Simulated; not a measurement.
## A series of single points on TiO$_{2}$

System: TiO$_{2}$ (P4₂nm, 6 atoms in the cell).
Method: DFT r2SCAN+U, scalar-relativistic, plane waves, PAW, Ueff = 4 eV on Ti d, no spin polarisation.

The 6 runs differ only in the geometry, by a shift of atoms along one path in a fixed cell. The shift s is measured from run 4: O3 moves along the Cartesian direction (0.00, 0.00, 1.00), and Ti1, Ti2, O4, O5 and O6 with it in fixed proportion. The structure derives from an entry of the Crystallography Open Database.

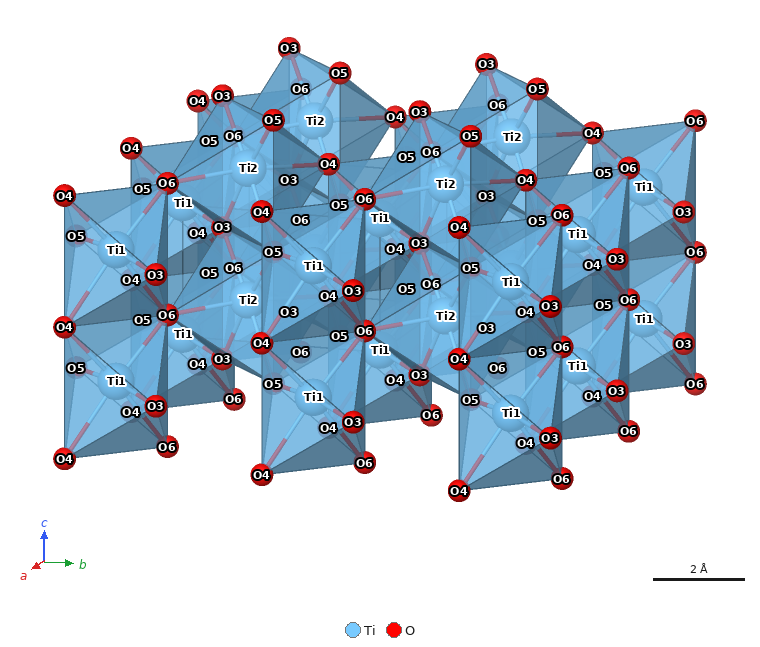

Figure 1. The structure of run 4 (polyhedral view of the cell of the calculation, repeated 2 × 2 × 2, seen slightly off an axis; polyhedra are completed across the faces of the cell; atoms are numbered from 1 in the order of the input). An atom can appear more than once, as a periodic image.

### Input of run 4
```yaml
crystal:
  lattice:
    - [4.5973635523, 0.0, 0.0]
    - [0.0, 4.5973635523, 0.0]
    - [0.0, 0.0, 2.9928841877]
  atoms:
    - { symbol: Ti, position: [0.0, 0.0, 0.0167516649] }
    - { symbol: Ti, position: [0.5, 0.5, 0.5167516649] }
    - { symbol: O, position: [0.3051400959, 0.3051400959, -0.0250594394] }
    - { symbol: O, position: [0.1948599041, 0.8051400959, 0.4749405606] }
    - { symbol: O, position: [0.6948599041, 0.6948599041, -0.0250594394] }
    - { symbol: O, position: [0.8051400959, 0.1948599041, 0.4749405606] }
basis:
  ecutwfc: 500
kpoints:
  mp_grid: { grid: [6, 6, 8] }
hamiltonian:
  xc: r2scan
  hubbard: { sites: [{ species: Ti, l: d, u_eff: 4.0 }] }
scf:
  occupations: { method: gaussian, width: 0.05 }
output:
  forces: true
  stress: true
  eigenvalues: true
```

Command:
```bash
dft run input.yaml --threads 2 --pin off --max-ram 5120MiB --backend cpu --events-out ev --progress --plain --runs-dir out
```

Run 2 differs from it as follows:
```diff
-    - { symbol: Ti, position: [0.0, 0.0, 0.0167516649] }
-    - { symbol: Ti, position: [0.5, 0.5, 0.5167516649] }
-    - { symbol: O, position: [0.3051400959, 0.3051400959, -0.0250594394] }
-    - { symbol: O, position: [0.1948599041, 0.8051400959, 0.4749405606] }
-    - { symbol: O, position: [0.6948599041, 0.6948599041, -0.0250594394] }
-    - { symbol: O, position: [0.8051400959, 0.1948599041, 0.4749405606] }
+    - { symbol: Ti, position: [0.0, 0.0, 0.0335033298] }
+    - { symbol: Ti, position: [0.5, 0.5, 0.5335033298] }
+    - { symbol: O, position: [0.3051400959, 0.3051400959, -0.0501188788] }
+    - { symbol: O, position: [0.1948599041, 0.8051400959, 0.4498811212] }
+    - { symbol: O, position: [0.6948599041, 0.6948599041, -0.0501188788] }
+    - { symbol: O, position: [0.8051400959, 0.1948599041, 0.4498811212] }
```

### Results, with one run withheld

| run | shift s of O3 (Å) | free energy per atom, from the lowest run given (meV) | pressure (GPa) | gap on the mesh (eV) | force along the path (eV/Å) |
| --- | --- | --- | --- | --- | --- |
| 1 | −0.1000 | 103.82 | 12.34 | 3.51 | 9.799 |
| 2 | −0.0750 | ? | ? | ? | ? |
| 3 | −0.0500 | 42.55 | 6.15 | 3.18 | 5.226 |
| 4 | 0.0000 | 11.97 | 2.18 | 2.93 | 2.359 |
| 5 | 0.0250 | 4.22 | 0.97 | 2.84 | 1.403 |
| 6 | 0.0500 | 0.00 | 0.25 | 2.73 | 0.649 |

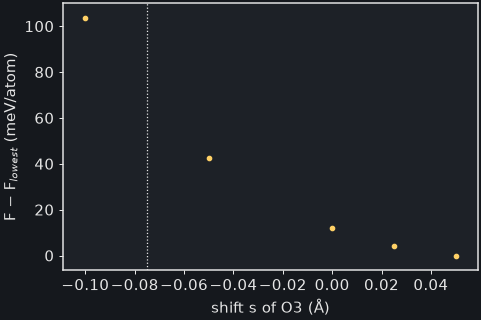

Figure 2. Free energy per atom of the runs given; the dotted line marks run 2.

What should run 2 give?

A cubic polynomial in the coordinate, fitted to the 5 runs given, misses them by at most 0.09 meV per atom. With x = s + 0.0150, it reads F = 18.584 − 510.19 x + 4462.2 x² − 15672 x³ (meV per atom). At run 2 it gives 68.64 meV per atom, and the run itself gives 68.43. The slope of the fit gives a force −dF/ds of 7.289 eV/Å along the path (summed over the atoms that move), and the printed forces give 7.273 eV/Å. The fit has no minimum inside this range. The gap on the mesh goes, without turning, from 3.51 eV in run 1 to 2.73 eV in run 6; run 2 has 3.34 eV. These are gaps of this functional on this mesh, which can miss the band edges; they aren't the measured gap.

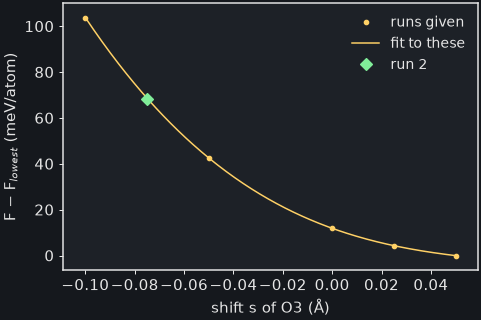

Figure 3. The fit and the withheld run.

### Output, shortened to warnings, some set-up lines, iterations and results (run 2)
```
Basis set: ecut = 500 eV, 1591 PW (Γ), exchange–correlation on 144×144×96 points (64 copies of the dense FFT grid, shifted against one another)
Symmetry: 8 space group operations
k-points: 50 of 288 (time reversal used)
Initial density: superposition of atomic densities (chi_scale 0.1, normalization cell, long waves of neutral atoms under a Hubbard term (reshape's long-wave potential 0.00 eV rms, cloud 2.26 Å wide))
[...]
SCF iter   1: F=—  HF=-7286.363085 eV  |F-HF|=—  |Δ(HF+E_count)|=         —  Δρ=1.06e-1  dr2=7.21e0  dr2_τ=1.10e0  ethr=3.10e-3  ⟨swp⟩=5.5  Hψ=5950  notcnv=0
SCF iter   2: F=—  HF=-7285.614347 eV  |F-HF|=—  |Δ(HF+E_count)|=   7.49e-1  Δρ=5.00e-2  dr2=8.41e-1  dr2_τ=3.58e-1  ethr=3.10e-3  ⟨swp⟩=3.7  Hψ=3459  notcnv=0  defer=75
SCF iter   3: F=—  HF=-7285.718165 eV  |F-HF|=—  |Δ(HF+E_count)|=   1.04e-1  Δρ=2.56e-2  dr2=2.86e-1  dr2_τ=1.89e-2  ethr=1.75e-3  ⟨swp⟩=2.1  Hψ=2221  notcnv=0  defer=75
SCF iter   4: F=—  HF=-7285.781003 eV  |F-HF|=—  |Δ(HF+E_count)|=   6.28e-2  Δρ=1.07e-2  dr2=5.54e-2  dr2_τ=3.70e-3  ethr=5.96e-4  ⟨swp⟩=2.4  Hψ=2215  notcnv=0  defer=75
SCF iter   5: F=—  HF=-7285.787477 eV  |F-HF|=—  |Δ(HF+E_count)|=   6.47e-3  Δρ=2.37e-3  dr2=3.34e-3  dr2_τ=2.06e-4  ethr=1.15e-4  ⟨swp⟩=2.3  Hψ=2360  notcnv=0  defer=75
SCF iter   6: F=—  HF=-7285.787738 eV  |F-HF|=—  |Δ(HF+E_count)|=   2.61e-4  Δρ=3.59e-4  dr2=1.12e-4  dr2_τ=3.23e-6  ethr=6.96e-6  ⟨swp⟩=2.5  Hψ=2376  notcnv=0  defer=75
SCF iter   7: F=—  HF=-7285.787743 eV  |F-HF|=—  |Δ(HF+E_count)|=   5.27e-6  Δρ=5.47e-5  dr2=2.13e-6  dr2_τ=8.37e-8  ethr=2.33e-7  ⟨swp⟩=2.4  Hψ=2202  notcnv=0  defer=75
SCF iter   8: F=—  HF=-7285.787756 eV  |F-HF|=—  |Δ(HF+E_count)|=   1.25e-5  Δρ=1.71e-5  dr2=1.78e-7  dr2_τ=1.33e-8  ethr=4.44e-9  ⟨swp⟩=2.5  Hψ=2555  notcnv=0  defer=75
SCF iter   9: F=-7285.787756 eV  HF=-7285.787756 eV  |F-HF|=6.55e-11  |Δ(HF+E_count)|=   8.44e-9  Δρ=2.72e-6  dr2=3.78e-9  dr2_τ=4.06e-10  ethr=2.08e-10  ⟨swp⟩=10.0  Hψ=6301  …
SCF 1 converged in 9 iterations: F = -7285.787756 eV  dr2 = 3.78e-9
SCF converged after 9 iterations
Free energy (F): -7285.787756 eV
Harris-Foulkes:  -7285.787756 eV  (|F-HF|=6.55e-11)
Internal energy: -7285.787756 eV  (E = F + TS)
E sigma→0 (E₀):  -7285.787756 eV
Fermi energy:    10.366904 eV
--- Per-component energies (eV) ---
  E_band       = -448.770504
  E_kinetic    = 1255.555914
  E_local      = -3141.455839  (includes V_loc(G=0)·N_el)
  E_nonlocal   = 190.805218
  E_hartree    = 1194.504606
  E_xc         = -484.045943
  E_vxc        = -694.947257  (∫ρ·V_xc dr)
  E_hubbard    = 6.397400  (on-site DFT+U / exact-exchange correction)
  E_vhub       = 4.517869  (the Hubbard potential's part of the band-sum identity)
  E_paw        = -2747.643766  (= ΣΔE_a)
  E_vpaw       = -498.045678  (= ΣTr[D̂ρ^β])
  E_aug_tail   = 0.004494  (compensation charges beyond the density's cutoff)
  E_vtau       = 45.785010  (kinetic-family band-sum trace: ∫τ·v_τ [+ j·A + Jᵃ·Aᵃ] dr)
  E_ewald      = -3559.275162
  E_core_change = -0.634678  (= ΣΔE_core)
  E_smearing   = -0.000000  (= −TS)
  E_closure    = 0.000000  (closes the sum)
  Σ components = -7285.787756   (vs F -7285.787756, Δ=0.00e0)
--- Forces (eV/Å), atoms counted from 1 ---
  atom   1  Ti    -0.00000000     0.00000000    -2.17957418
  atom   2  Ti    -0.00000000     0.00000000    -2.17957418
  atom   3  O     -0.64812010    -0.64812010     1.08977949
  atom   4  O      0.64812010    -0.64812010     1.08977949
  atom   5  O      0.64812010     0.64812010     1.08977949
  atom   6  O     -0.64812010     0.64812010     1.08977949
  max |Σ_I F_I| component: 3.04e-5 eV/Å
--- Stress (GPa, compression-positive) ---
        7.562264       0.000000      -0.000000
        0.000000       7.562264       0.000000
       -0.000000       0.000000      11.722743
  P = ⅓ Tr σ = 8.9491 GPa (89.491 kbar)
Occupation matrices written to [file]
```

Run times: 6 timed runs behind this (r2SCAN+U single point; inputs of 6 atoms) took 9.9 to 12 s of wall time each (median 11 s), on 2 threads of AMD EPYC 7R43 (Zen 3). The hosts were shared, so the times are rough. The program was a development build.
